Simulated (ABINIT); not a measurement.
# Cu2O (Cuprite) (Pn-3m) in ABINIT: reference runs

Aim: a first look at Cu2O (Cuprite) with PBE, on the cell as given.

Program: ABINIT 10.8.3 (patched build). These are calculated values, not measurements. Logs are shortened: lines on timing, memory, paths and dates and some standing lists are left out, and cuts for length are marked. The log counts tension as positive stress, the text compression.

**Experimental background.**

From “Importance of surface oxygen vacancies for ultrafast hot carrier relaxation and transport in Cu2O”, 2021, arxiv:2103.03167, for a bulk crystal of Cu2O: band gap 2.17 eV (direct).

The runs below are set against these values where they give the same quantity.

### 1 The crystal as given

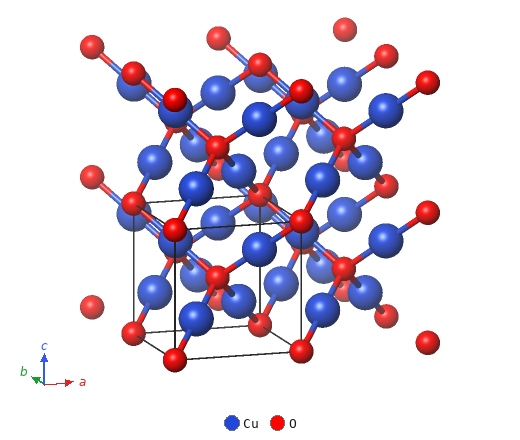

The structure, seen slightly off an axis (copper blue, oxygen red).

### 2 Single point, PBE

Contents of run.abi:

```
# Pseudopotentials
pp_dirpath "./"
pseudos "Cu.GGA_PBE-JTH.xml, O.GGA_PBE-JTH.xml"

# Structure
structure "poscar:POSCAR"
natom 6

# Plane-wave basis
ecut 26.0
pawecutdg 48.0

# k points
kptopt 1
ngkpt 6 6 6
nshiftk 1
shiftk 0.0 0.0 0.0

# Exchange and correlation
ixc 11

# Bands and occupations
nband 53
occopt 3
tsmear 0.05 eV

# SCF cycle
nstep 100
tolvrs 1.0e-9

# Output
iomode 3
prtwf 0
prteig 0
prtebands 0
enunit 1
prtden 1
prtvha 1
prtvclmb 1
prtpot 1
```

Contents of POSCAR:

```
Cu2O
1.0
    4.2600000000      0.0000000000      0.0000000000
    0.0000000000      4.2600000000      0.0000000000
    0.0000000000      0.0000000000      4.2600000000
Cu O
4 2
Direct
    0.7500000000      0.2500000000      0.7500000000  Cu
    0.7500000000      0.7500000000      0.2500000000  Cu
    0.2500000000      0.7500000000      0.7500000000  Cu
    0.2500000000      0.2500000000      0.2500000000  Cu
    0.5000000000      0.5000000000      0.5000000000  O
    0.0000000000      0.0000000000      0.0000000000  O
```

Potentials or basis: JTH PAW PBE v2.0.

Command:

```bash
$ abinit run.abi > log 2>&1
```

run.abo:

```text
.Version 10.8.3 of ABINIT
 Symmetries : space group Pn -3 m (#224); Bravais cP (primitive cubic)
================================================================================
 Values of the parameters that define the memory need of the present run
     intxc =       0    ionmov =       0      iscf =      17    lmnmax =      18
     lnmax =       6     mgfft =      40  mpssoang =       3    mqgrid =    3001
     natom =       6  nloc_mem =       2    nspden =       1   nspinor =       1
    nsppol =       1      nsym =      48    n1xccc =       1    ntypat =       2
    occopt =       3   xclevel =       2
       mpw =        3328          nfft =       64000          nkpt =          20
 PAW method is used; the additional fine FFT grid is defined by:
   mgfftf=        54    nfftf =    157464
================================================================================
================================================================================

--------------------------------------------------------------------------------
------------- Echo of variables that govern the present computation ------------
--------------------------------------------------------------------------------
 -outvars: echo values of preprocessed input variables --------
            acell      1.0000000000E+00  1.0000000000E+00  1.0000000000E+00 Bohr
              amu      6.35460000E+01  1.59994000E+01
             ecut      2.60000000E+01 Hartree
           enunit           1
              ixc          11
         kptrlatt        6    0    0      0    6    0      0    0    6
          kptrlen      4.83013998E+01
            natom           6
            nband          53
            ngfft          40      40      40
          ngfftdg          54      54      54
             nkpt          20
            nstep         100
             nsym          48
           ntypat           2
           occopt           3
        pawecutdg      4.80000000E+01 Hartree
         pawxcdev           0
        prtebands           0
           prteig           0
           prtpot           1
         prtvclmb           1
           prtvha           1
            prtwf           0
            rprim      8.0502332964E+00  0.0000000000E+00  0.0000000000E+00
                       0.0000000000E+00  8.0502332964E+00  0.0000000000E+00
                       0.0000000000E+00  0.0000000000E+00  8.0502332964E+00
          spgroup         224
           tolvrs      1.00000000E-09
           tsmear      1.83746611E-03 Hartree
            typat      1  1  1  1  2  2
           useylm           1
           xangst      3.1950000000E+00  1.0650000000E+00  3.1950000000E+00
                       3.1950000000E+00  3.1950000000E+00  1.0650000000E+00
                       1.0650000000E+00  3.1950000000E+00  3.1950000000E+00
                       1.0650000000E+00  1.0650000000E+00  1.0650000000E+00
                       2.1300000000E+00  2.1300000000E+00  2.1300000000E+00
                       0.0000000000E+00  0.0000000000E+00  0.0000000000E+00
            xcart      6.0376749723E+00  2.0125583241E+00  6.0376749723E+00
                       6.0376749723E+00  6.0376749723E+00  2.0125583241E+00
                       2.0125583241E+00  6.0376749723E+00  6.0376749723E+00
                       2.0125583241E+00  2.0125583241E+00  2.0125583241E+00
                       4.0251166482E+00  4.0251166482E+00  4.0251166482E+00
                       0.0000000000E+00  0.0000000000E+00  0.0000000000E+00
             xred      7.5000000000E-01  2.5000000000E-01  7.5000000000E-01
                       7.5000000000E-01  7.5000000000E-01  2.5000000000E-01
                       2.5000000000E-01  7.5000000000E-01  7.5000000000E-01
                       2.5000000000E-01  2.5000000000E-01  2.5000000000E-01
                       5.0000000000E-01  5.0000000000E-01  5.0000000000E-01
                       0.0000000000E+00  0.0000000000E+00  0.0000000000E+00
            znucl       29.00000    8.00000

================================================================================

 chkinp: Checking input parameters for consistency.

================================================================================
== DATASET  1 ==================================================================

--- !DatasetInfo
iteration_state: {dtset: 1, }
dimensions: {natom: 6, nkpt: 20, mband: 53, nsppol: 1, nspinor: 1, nspden: 1, mpw: 3328, }
cutoff_energies: {ecut:  26.0, pawecutdg:  48.0, }
electrons: {nelect:   8.80000000E+01, charge:   0.00000000E+00, occopt:   3.00000000E+00, tsmear:   1.83746611E-03, }
[... 126 lines left out ...]
 reduced coordinates (array xred) for    6 atoms
       0.750000000000      0.250000000000      0.750000000000
       0.750000000000      0.750000000000      0.250000000000
       0.250000000000      0.750000000000      0.750000000000
       0.250000000000      0.250000000000      0.250000000000
       0.500000000000      0.500000000000      0.500000000000
       0.000000000000      0.000000000000      0.000000000000
 rms dE/dt=  0.0000E+00; max dE/dt=  0.0000E+00; dE/dt below (all hartree)
    1       0.000000000000      0.000000000000      0.000000000000
    2       0.000000000000      0.000000000000      0.000000000000
    3       0.000000000000      0.000000000000      0.000000000000
    4       0.000000000000      0.000000000000      0.000000000000
    5       0.000000000000      0.000000000000      0.000000000000
    6       0.000000000000      0.000000000000      0.000000000000

 cartesian coordinates (angstrom) at end:
    1      3.19500000000000     1.06500000000000     3.19500000000000
    2      3.19500000000000     3.19500000000000     1.06500000000000
    3      1.06500000000000     3.19500000000000     3.19500000000000
    4      1.06500000000000     1.06500000000000     1.06500000000000
    5      2.13000000000000     2.13000000000000     2.13000000000000
    6      0.00000000000000     0.00000000000000     0.00000000000000

 cartesian forces (hartree/bohr) at end:
    1     -0.00000000000000    -0.00000000000000    -0.00000000000000
    2     -0.00000000000000    -0.00000000000000    -0.00000000000000
    3     -0.00000000000000    -0.00000000000000    -0.00000000000000
    4     -0.00000000000000    -0.00000000000000    -0.00000000000000
    5     -0.00000000000000    -0.00000000000000    -0.00000000000000
    6     -0.00000000000000    -0.00000000000000    -0.00000000000000
 frms,max,avg= 0.0000000E+00 0.0000000E+00   0.000E+00  0.000E+00  0.000E+00 h/b

 cartesian forces (eV/Angstrom) at end:
    1     -0.00000000000000    -0.00000000000000    -0.00000000000000
    2     -0.00000000000000    -0.00000000000000    -0.00000000000000
    3     -0.00000000000000    -0.00000000000000    -0.00000000000000
    4     -0.00000000000000    -0.00000000000000    -0.00000000000000
    5     -0.00000000000000    -0.00000000000000    -0.00000000000000
    6     -0.00000000000000    -0.00000000000000    -0.00000000000000
 frms,max,avg= 0.0000000E+00 0.0000000E+00   0.000E+00  0.000E+00  0.000E+00 e/A
 length scales=  1.000000000000  1.000000000000  1.000000000000 bohr
              =  0.529177210544  0.529177210544  0.529177210544 angstroms
 Fermi (or HOMO) energy (eV) =   4.93899   Average Vxc (eV)= -10.58194
 Eigenvalues (   eV  ) for nkpt=  20  k points:
 kpt#   1, nband= 53, wtk=  0.00463, kpt=  0.0000  0.0000  0.0000 (reduced coord)
-107.47629 -107.47469 -107.47469 -107.47469  -65.02573  -65.01167  -65.01167  -65.01167
 -64.79772  -64.79772  -64.79009  -64.79009  -64.79009  -64.78670  -64.78670  -64.78670
 -15.58438  -14.85403   -2.66458   -2.66458   -2.66458   -0.27138   -0.23929   -0.23929
  -0.23929    1.59852    1.59852    1.72687    1.72687    1.72687    2.60918    2.60918
   2.72294    2.72294    2.72294    2.86640    2.86640    2.86640    3.06344    3.06344
   3.06344    4.62321    4.62321    4.62321    5.15840    5.81576    5.81576   12.54190
  12.54190   12.54190   13.89755   13.89755   13.89755
 prteigrs : prtvol=0 or 1, do not print more k-points.

--- !EnergyTerms
iteration_state     : {dtset: 1, }
comment             : Components of total free energy in Hartree
kinetic             :  5.90399023841807E+01
hartree             :  2.16288740586091E+02
xc                  : -1.66701359043577E+01
Ewald energy        : -4.50188719933663E+02
psp_core            :  2.66561294272466E+01
local_psp           : -5.32532064327665E+02
PAW spherical_terms : -1.26678867842763E+02
internal            : -8.24085015610930E+02
'-kT*entropy'       : -3.08183581807766E-06
total_energy        : -8.24085018692766E+02
total_energy_eV     : -2.24244957431753E+04
...

--- !EnergyTermsDC
iteration_state     : {dtset: 1, }
comment             : '"Double-counting" decomposition of free energy'
band_energy         : -8.79279535497285E+01
Ewald energy        : -4.50188719933663E+02
psp_core            :  2.66561294272466E+01
xc_dc               : -2.11404544167449E+02
PAW spherical_terms : -1.01219929393816E+02
internal            : -8.24085017617410E+02
'-kT*entropy'       : -3.08183581807766E-06
total_energy_dc     : -8.24085020699246E+02
total_energy_dc_eV  : -2.24244957977744E+04
...

--- !EnergyTermsWithPAWCore
iteration_state     : {dtset: 1, }
comment             : 'Components of total free energy, including PAW core contributions'
Total energy        : -6.77040199694733E+03
Total energy DC     : -6.77040199895381E+03
Total energy (eV)   : -1.84232023779495E+05
Total energy DC (eV): -1.84232023834094E+05
...

 Cartesian components of stress tensor (hartree/bohr^3)
  sigma(1 1)= -1.10474970E-04  sigma(3 2)=  0.00000000E+00
  sigma(2 2)= -1.10474970E-04  sigma(3 1)=  0.00000000E+00
  sigma(3 3)= -1.10474970E-04  sigma(2 1)=  0.00000000E+00

-Cartesian components of stress tensor (GPa)         [Pressure=  3.2503E+00 GPa]
- sigma(1 1)= -3.25028584E+00  sigma(3 2)=  0.00000000E+00
- sigma(2 2)= -3.25028584E+00  sigma(3 1)=  0.00000000E+00
- sigma(3 3)= -3.25028584E+00  sigma(2 1)=  0.00000000E+00

== END DATASET(S) ==============================================================
================================================================================

 -outvars: echo values of variables after computation  --------
            acell      1.0000000000E+00  1.0000000000E+00  1.0000000000E+00 Bohr
           etotal     -8.2408502070E+02
            fcart     -0.0000000000E+00 -0.0000000000E+00 -0.0000000000E+00
                      -0.0000000000E+00 -0.0000000000E+00 -0.0000000000E+00
                      -0.0000000000E+00 -0.0000000000E+00 -0.0000000000E+00
                      -0.0000000000E+00 -0.0000000000E+00 -0.0000000000E+00
                      -0.0000000000E+00 -0.0000000000E+00 -0.0000000000E+00
                      -0.0000000000E+00 -0.0000000000E+00 -0.0000000000E+00
            rprim      8.0502332964E+00  0.0000000000E+00  0.0000000000E+00
                       0.0000000000E+00  8.0502332964E+00  0.0000000000E+00
                       0.0000000000E+00  0.0000000000E+00  8.0502332964E+00
           strten     -1.1047497039E-04 -1.1047497039E-04 -1.1047497039E-04
                       0.0000000000E+00  0.0000000000E+00  0.0000000000E+00
           xangst      3.1950000000E+00  1.0650000000E+00  3.1950000000E+00
                       3.1950000000E+00  3.1950000000E+00  1.0650000000E+00
                       1.0650000000E+00  3.1950000000E+00  3.1950000000E+00
                       1.0650000000E+00  1.0650000000E+00  1.0650000000E+00
                       2.1300000000E+00  2.1300000000E+00  2.1300000000E+00
                       0.0000000000E+00  0.0000000000E+00  0.0000000000E+00
             xred      7.5000000000E-01  2.5000000000E-01  7.5000000000E-01
                       7.5000000000E-01  7.5000000000E-01  2.5000000000E-01
                       2.5000000000E-01  7.5000000000E-01  7.5000000000E-01
                       2.5000000000E-01  2.5000000000E-01  2.5000000000E-01
                       5.0000000000E-01  5.0000000000E-01  5.0000000000E-01
                       0.0000000000E+00  0.0000000000E+00  0.0000000000E+00
 Calculation completed.
```

Wall time 3 min (1 thread of Arm Neoverse V1, shared host); peak memory 0.24 GiB.

Results:

| Quantity | Value |
| --- | --- |
| Free energy | -22424.4958 eV |
| Pressure | 3.3 GPa |
| Band gap on the k mesh | 0.54 eV, direct |
| Valence electrons inside the program's atomic spheres | Cu 17.37; O 4.63 |

Levels at points of the mesh, in eV from the valence-band top:
```tsv
k point	band 40	band 41	band 42	band 43	band 44	band 45	band 46	band 47	band 48	band 49
(0.00, 0.00, 0.00)	-1.56	-1.56	0.00	0.00	0.00	0.54	1.19	1.19	7.92	7.92
(0.50, 0.00, 0.00)	-1.68	-1.20	-1.20	-0.39	-0.39	2.25	2.25	4.20	4.20	7.39
(0.50, 0.50, 0.00)	-1.48	-1.22	-1.22	-0.66	-0.66	1.90	1.90	3.83	3.83	6.78
(0.50, 0.50, 0.50)	-1.61	-0.98	-0.57	-0.57	-0.57	2.41	2.41	2.41	4.87	4.87
```

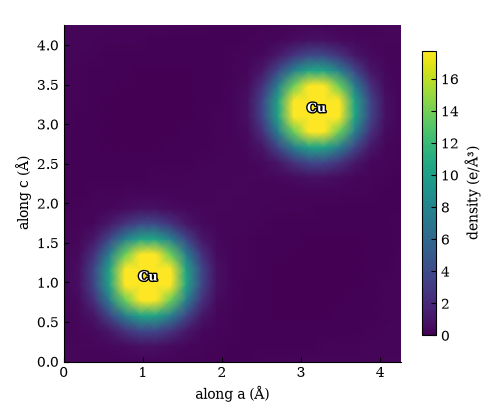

Electron density as the program wrote it (valence pseudo-density with compensation charges) in the ac plane at y = 0.250 (fractional), which holds Cu.

(Continued in part 2 of 2.)
